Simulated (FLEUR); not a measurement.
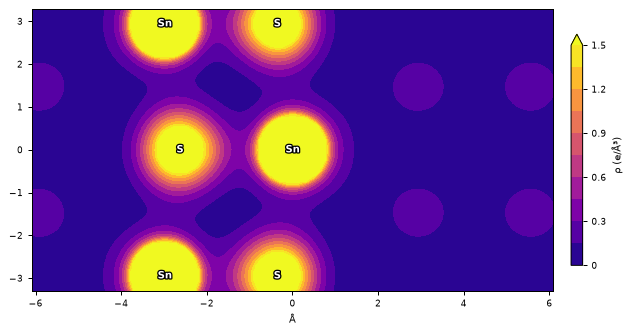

Figure. SnS. Total electron density on the (101) plane of the conventional cell.

Space group Cmcm.

Computed with Kohn-Sham DFT of a periodic cell, PBEsol, all-electron in FLEUR.

Question: Describe what can be read from this map.

Answer: Atoms in the plane: Sn and S.
Sn–S (2.63 Å): ρ is about 0.4 e/Å³ halfway.
Sn–S (2.96 Å): ρ is about 0.21 e/Å³ halfway.
Between the atoms the lowest density in this plane is 0.03 e/Å³.

Question: Does the calculation give a band gap?

Answer: It is gapped, with a Kohn–Sham gap of 0.79 eV on the k-point mesh, an upper bound to the gap of this method.

A run of the PBEsol single point behind this (4 atoms in its input) took 5.2 min (wall time) on 4 MPI ranks of Arm Neoverse V1. The host was shared with other jobs, which can slow a run.
